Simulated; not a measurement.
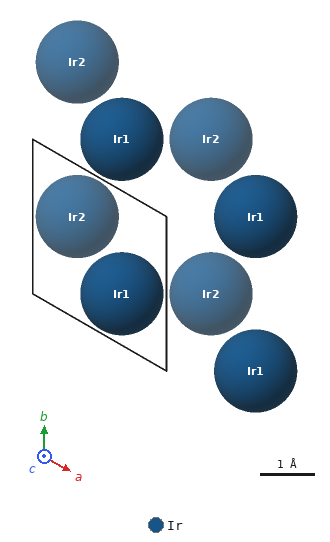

The structure (spheres-only view of the cell of the calculation, repeated 2 × 2 × 1, along the c axis; atoms are numbered from 1 in the order of the input).

# What a change does: single-point calculation on Ir

System: Ir (P6₃/mmc, 2 atoms in the cell).
Method of run A: DFT PBEsol, scalar-relativistic, plane waves, PAW, no spin polarisation.

The structure derives from a Materials Project entry. Text and figures count atoms from 1; the logs count them from 0 in places.

### The input, run A
```yaml
crystal:
  lattice:
    - [2.8704176763, 0.0, 0.0]
    - [-1.4352088382, 2.4858546272, 0.0]
    - [0.0, 0.0, 3.9553137584]
  atoms:
    - { symbol: Ir, position: [0.6666666667, 0.3333333333, 0.75] }
    - { symbol: Ir, position: [0.3333333333, 0.6666666667, 0.25] }
basis:
  ecutwfc: 420
kpoints:
  mp_grid: { grid: [30, 30, 16] }
hamiltonian:
  xc: pbesol
scf:
  occupations: { method: gaussian, width: 0.15 }
output:
  forces: true
  stress: true
  eigenvalues: true
```

Launched with:
```bash
dft run input.yaml --threads 1 --pin off --max-ram 2560MiB --backend cpu --events-out ev --progress --plain --runs-dir out
```

Hardware: 1 thread of Intel Xeon (Sapphire Rapids), 192 GiB of memory available, shared host.

### Output, shortened to warnings, some set-up lines, iterations and results (run A)
```
Basis set: ecut = 420 eV, 565 PW (Γ), exchange–correlation on 40×40×54 points (8 copies of the dense FFT grid, shifted against one another)
Symmetry: 24 space group operations
k-points: 819 of 14400
Initial density: superposition of atomic densities (neutral atoms: chi_scale 0, normalization atom), corrected by the library's trained network
[...]
SCF iter   1: F=—  HF=-23597.409938 eV  |F-HF|=—  |Δ(HF+E_count)|=         —  Δρ=1.13e-2  dr2=1.79e-2  ethr=1.77e-3  ⟨swp⟩=4.5  Hψ=65091  notcnv=0
SCF iter   2: F=—  HF=-23597.409642 eV  |F-HF|=—  |Δ(HF+E_count)|=   2.97e-4  Δρ=6.48e-3  dr2=5.72e-3  ethr=5.26e-5  ⟨swp⟩=1.6  Hψ=27196  notcnv=0
SCF iter   3: F=—  HF=-23597.409247 eV  |F-HF|=—  |Δ(HF+E_count)|=   3.94e-4  Δρ=3.34e-4  dr2=1.81e-5  ethr=1.68e-5  ⟨swp⟩=2.0  Hψ=24162  notcnv=0
SCF iter   4: F=—  HF=-23597.409252 eV  |F-HF|=—  |Δ(HF+E_count)|=   5.22e-6  Δρ=6.12e-5  dr2=8.34e-7  ethr=5.32e-8  ⟨swp⟩=2.0  Hψ=24977  notcnv=0
SCF iter   5: F=-23597.409252 eV  HF=-23597.409252 eV  |F-HF|=4.43e-9  |Δ(HF+E_count)|=   1.89e-7  Δρ=1.08e-5  dr2=1.01e-8  ethr=2.45e-9  ⟨swp⟩=2.0  Hψ=25119  notcnv=0
SCF iter   6: F=-23597.409252 eV  HF=-23597.409252 eV  |F-HF|=4.80e-10  |Δ(HF+E_count)|=   1.64e-9  Δρ=2.16e-6  dr2=7.64e-10  ethr=2.96e-11  ⟨swp⟩=1.1  Hψ=53481  notcnv=0
SCF 1 converged in 6 iterations: F = -23597.409252 eV  dr2 = 7.64e-10
SCF converged after 6 iterations
Free energy (F): -23597.409252 eV
Harris-Foulkes:  -23597.409252 eV  (|F-HF|=4.80e-10)
Internal energy: -23597.378288 eV  (E = F + TS)
E sigma→0 (E₀):  -23597.393770 eV
Entropy (-TS):   -0.030964 eV (-15.482 meV/atom)
Fermi energy:    25.862210 eV
--- Per-component energies (eV) ---
  E_band       = -168.292828
  E_kinetic    = 1249.424702
  E_local      = -2161.827434  (includes V_loc(G=0)·N_el)
  E_nonlocal   = 152.413728
  E_hartree    = 830.843959
  E_xc         = -533.713288
  E_vxc        = -600.331383  (∫ρ·V_xc dr)
  E_paw        = -18177.955148  (= ΣΔE_a)
  E_vpaw       = -469.659745  (= ΣTr[D̂ρ^β])
  E_aug_tail   = 0.000139  (compensation charges beyond the density's cutoff)
  E_ewald      = -4957.095515
  E_core_change = 0.530570  (= ΣΔE_core)
  E_smearing   = -0.030964  (= −TS)
  E_closure    = 0.000000  (closes the sum)
  Σ components = -23597.409252   (vs F -23597.409252, Δ=0.00e0)
--- Forces (eV/Å), atoms counted from 1 ---
  atom   1  Ir    -0.00000000     0.00000000     0.00000000
  atom   2  Ir     0.00000000    -0.00000000    -0.00000000
  max |Σ_I F_I| component: 7.40e-17 eV/Å
--- Stress (GPa, compression-positive) ---
       -4.949759      -0.000000       0.000000
       -0.000000      -4.949759       0.000000
        0.000000       0.000000      44.073810
  P = ⅓ Tr σ = 11.3914 GPa (113.914 kbar)
```

For run B the input was changed thus:
```diff
-  ecutwfc: 420
+  ecutwfc: "250 eV"
+  dispersion: d3bj
```

Predict how the results change.

The total energies belong to different models, so their difference says nothing on which is more stable or more accurate. The pressure goes from 11.39 to 6.94 GPa. The number of SCF iterations is the same. The plane waves at Γ go from 565 to 239. On the same kind of shared host run B took about 0.7 times as long.

### Output, shortened to warnings, some set-up lines, iterations and results (run B)
```
Warning: basis.ecutwfc = 250 eV is below the records' recommended 420 eV, and the density's cutoff is lower with it unless basis.ecutrho_ratio is high enough to keep the records' density cutoff: compare with a run at a higher cutoff
Basis set: ecut = 250 eV, 239 PW (Γ), exchange–correlation on 30×30×48 points (8 copies of the dense FFT grid, shifted against one another)
Symmetry: 24 space group operations
k-points: 819 of 14400
Initial density: superposition of atomic densities (neutral atoms: chi_scale 0, normalization atom), corrected by the library's trained network
[...]
SCF iter   1: F=—  HF=-23595.659060 eV  |F-HF|=—  |Δ(HF+E_count)|=         —  Δρ=4.76e-2  dr2=3.05e-1  ethr=1.77e-3  ⟨swp⟩=4.8  Hψ=64287  notcnv=0
SCF iter   2: F=—  HF=-23595.562130 eV  |F-HF|=—  |Δ(HF+E_count)|=   9.69e-2  Δρ=2.44e-2  dr2=7.43e-2  ethr=8.96e-4  ⟨swp⟩=2.1  Hψ=26665  notcnv=0
SCF iter   3: F=—  HF=-23595.532466 eV  |F-HF|=—  |Δ(HF+E_count)|=   2.97e-2  Δρ=1.30e-3  dr2=1.69e-4  ethr=2.18e-4  ⟨swp⟩=2.0  Hψ=33587  notcnv=0
SCF iter   4: F=—  HF=-23595.532649 eV  |F-HF|=—  |Δ(HF+E_count)|=   1.83e-4  Δρ=1.24e-4  dr2=1.86e-6  ethr=4.98e-7  ⟨swp⟩=2.1  Hψ=28847  notcnv=0
SCF iter   5: F=—  HF=-23595.532677 eV  |F-HF|=—  |Δ(HF+E_count)|=   2.74e-5  Δρ=1.67e-5  dr2=3.36e-8  ethr=5.48e-9  ⟨swp⟩=2.7  Hψ=31468  notcnv=0
SCF iter   6: F=-23595.532677 eV  HF=-23595.532677 eV  |F-HF|=1.94e-9  |Δ(HF+E_count)|=   7.92e-9  Δρ=4.42e-6  dr2=2.90e-9  ethr=9.88e-11  ⟨swp⟩=1.4  Hψ=54506  notcnv=0
SCF 1 converged in 6 iterations: F = -23595.532677 eV  dr2 = 2.90e-9
SCF converged after 6 iterations
Free energy (F): -23595.532677 eV
Harris-Foulkes:  -23595.532677 eV  (|F-HF|=1.94e-9)
Internal energy: -23595.501889 eV  (E = F + TS)
E sigma→0 (E₀):  -23595.517283 eV
Entropy (-TS):   -0.030788 eV (-15.394 meV/atom)
Fermi energy:    25.877196 eV
--- Per-component energies (eV) ---
  E_band       = -174.312247
  E_kinetic    = 1256.302188
  E_local      = -2149.004920  (includes V_loc(G=0)·N_el)
  E_nonlocal   = 140.623140
  E_hartree    = 821.650892
  E_xc         = -535.041025
  E_vxc        = -602.237871  (∫ρ·V_xc dr)
  E_paw        = -18172.037826  (= ΣΔE_a)
  E_vpaw       = -463.299593  (= ΣTr[D̂ρ^β])
  E_aug_tail   = 0.003537  (compensation charges beyond the density's cutoff)
  E_ewald      = -4957.095515
  E_disp       = -1.432928  (pairwise vdW)
  E_core_change = 0.530570  (= ΣΔE_core)
  E_smearing   = -0.030788  (= −TS)
  E_closure    = 0.000000  (closes the sum)
  Σ components = -23595.532677   (vs F -23595.532677, Δ=0.00e0)
--- Forces (eV/Å), atoms counted from 1 ---
  atom   1  Ir    -0.00000000     0.00000000     0.00000000
  atom   2  Ir     0.00000000    -0.00000000    -0.00000000
  max |Σ_I F_I| component: 5.55e-17 eV/Å
--- Stress (GPa, compression-positive) ---
       -9.788598      -0.000000       0.000000
       -0.000000      -9.788598       0.000000
        0.000000       0.000000      40.405719
  P = ⅓ Tr σ = 6.9428 GPa (69.428 kbar)
```

### The two runs side by side

| quantity | run A | run B |
| --- | --- | --- |
| outcome | converged | converged |
| free energy per atom (eV) | −11798.7046 | −11797.7663 |
| energy per atom, smearing taken to zero (eV) | −11798.6969 | −11797.7586 |
| gap on the mesh (eV) | 0.00 | 0.00 |
| pressure (GPa) | 11.39 | 6.94 |
| largest force (eV/Å) | 0.000 | 0.000 |
| SCF iterations | 6 | 6 |
| irreducible k-points | 819 | 819 |
| plane waves at Γ | 565 | 239 |
| wall time (shared host) | 16 s | 11 s |

For both runs: Spin–orbit coupling is left out, which matters for Ir. For run B: These settings are looser than, or depart from, a standard set-up, so the numbers are not reference values for this system. Warnings: the cutoff is below the recommended one.
